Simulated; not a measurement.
# Calculations on BaCd

## 1. Relaxation

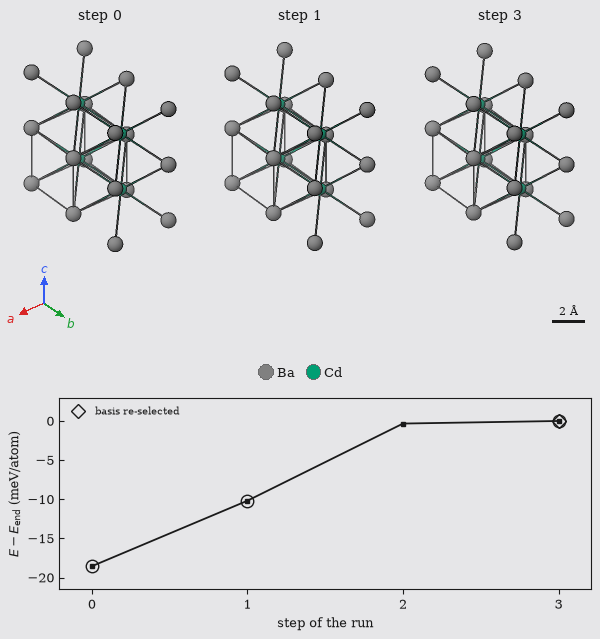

Frames of a relaxation of solid BaCd (set up in Pm-3m), marked on the history of the run. The picture is a ball-and-stick view of the cell of the calculation, repeated 1 × 2 × 2 with one cell outlined, seen from a free direction.

Case: relaxed at 2 GPa.

Level of theory: DFT PBE, scalar-relativistic, plane waves, PAW.

The input:
```yaml
crystal:
  lattice:
    - [4.237235864, 0.0, 0.0]
    - [0.0, 4.237235864, 0.0]
    - [0.0, 0.0, 4.237235864]
  atoms:
    - { symbol: Ba, position: [0.0, 0.0, 0.0] }
    - { symbol: Cd, position: [0.5, 0.5, 0.5] }
basis:
  ecutwfc: 420
kpoints:
  mp_grid: { grid: [10, 10, 10] }
hamiltonian:
  xc: pbe
scf:
  occupations: { method: gaussian, width: 0.1 }
output:
  forces: true
  stress: true
  eigenvalues: true
relax:
  adjacent_minimum: "off"
  f_tol: 0.008
  max_steps: 50
  cell: { stress_tol: 0.08, p_target: 2.0 }
```

Launched with:
```bash
dft run input.yaml --threads 1 --pin off --max-ram 1331MiB --backend cpu --events-out ev --progress --plain --runs-dir out
```

> Describe the path.

Over 2 accepted moves (3 points after the start) the energy rises by 18.5 meV per atom. With the target pressure of 2 GPa, the enthalpy E + pV changes by −12.8 meV per atom. All forces vanish by symmetry, so only the cell relaxes. The pressure goes from 0.40 to 2.07 GPa. The SCF was repeated once at an unchanged geometry on a basis and grid sized afresh for the cell, which shifted the energy by 0.3 meV per atom at most. No atom moves by more than 0.005 Å relative to the cell. The drawn cell changes as follows: a = b = c 4.237 → 4.142 Å (−2.2 %); the volume changes by −6.6 %. Some distances before and after: Ba1–Cd2 3.670 → 3.587 Å. The space group stays Pm-3m (No. 221). The run took roughly 12 core-seconds on a shared host. Energy changes below include the shifts from bases selected anew. From step 0 to 1: volume −4.1 %, energy +8.4 meV per atom. From step 1 to 3: volume −2.6 %, energy +10.2 meV per atom.

## 2. Relaxation

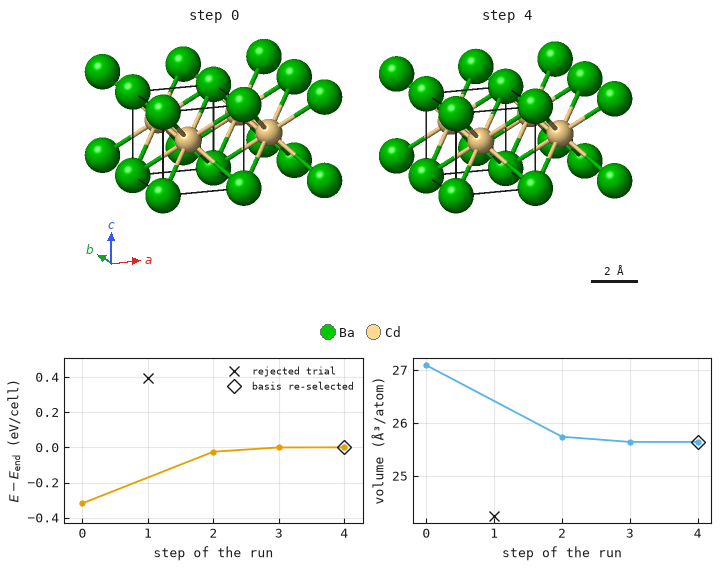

First and last geometry of a relaxation of crystalline BaCd (set up in Pm-3m), with the history of the run. A ball-and-stick model of the cell of the calculation, repeated 2 × 2 × 1 with one cell outlined, seen slightly off an axis.

Case: relaxed at 20 GPa.

Computed with an electronic-structure code, DFT PBE, scalar-relativistic, plane waves, PAW. Set-up: plane-wave cutoff 420 eV; k-point mesh 12 × 12 × 12; occupations gaussian; smearing width 0.1 eV; target pressure 20 GPa; no spin polarisation; cell and atoms relaxed; force threshold 0.008 eV/Å; at most 50 steps.

Did the run converge, and what did it change?

It converged. The atoms keep their places relative to the cell (all moves are under 0.005 Å). Cell: a = b = c 3.784 → 3.715 Å (−1.8 %). Volume −5.3 %. Some distances before and after: Ba–Cd 3.277 → 3.218 Å. The space group stays Pm-3m (No. 221). Over 2 accepted moves (4 points after the start) the energy rises by 0.318 eV per cell of the calculation. With the target pressure of 20 GPa, the enthalpy E + pV changes by −43.4 meV per cell of the calculation. All forces vanish by symmetry, so only the cell relaxes. The pressure goes from 15.36 to 20.02 GPa. The line search rejected the trial step at point 1 of the run, counted from 0. At 1 point the geometry stayed and the basis and grid were re-selected for the new cell (energy shift of 0.5 meV per cell of the calculation at most each time). The run took about 18 core-seconds on a shared host.

## 3. Series

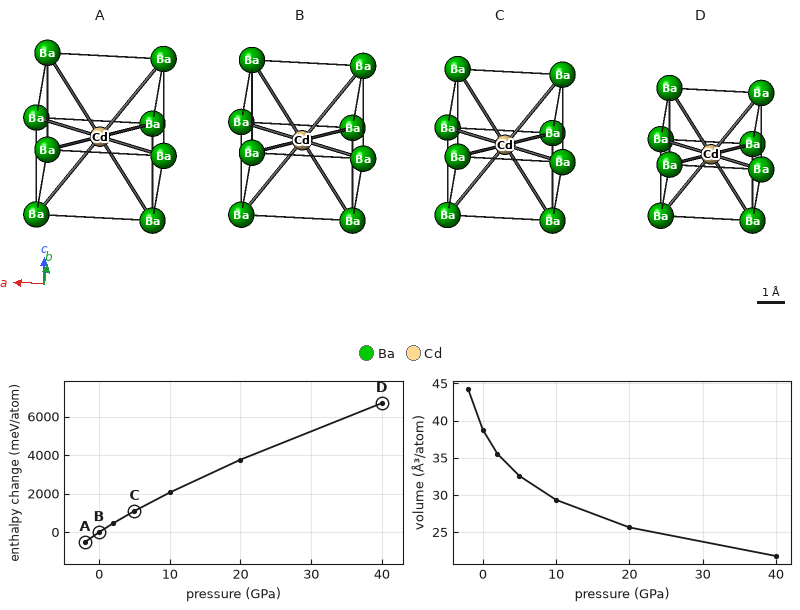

Members of a series of calculations on crystalline BaCd (set up in Pm-3m), marked on the first curve. A ball-and-stick model of the cell of the calculation, seen from a free direction.

Level of theory: DFT PBE, scalar-relativistic, plane waves, PAW. Set-up: plane-wave cutoff 420 eV; occupations gaussian; smearing width 0.1 eV; no spin polarisation. The k-mesh is chosen for each cell (10×10×10, 12×12×12).

Question: Describe the series.

Answer: The structure is relaxed at several pressures. A (pressure −2.0 GPa): enthalpy change −515 meV/atom, volume 44.22 Å³ per atom. B (pressure 0.0 GPa): enthalpy change 0.0 meV/atom, volume 38.78 Å³ per atom. C (pressure 5.0 GPa): enthalpy change 1099 meV/atom, volume 32.56 Å³ per atom. D (pressure 40.0 GPa): enthalpy change 6697 meV/atom, volume 21.80 Å³ per atom. The rest compares A with D. The volume changes by −50.7 %, with a = b = c 4.455 → 3.519 Å (−21.0 %). Among the bonded contacts that change: Ba–Cd 3.859 → 3.048 Å.
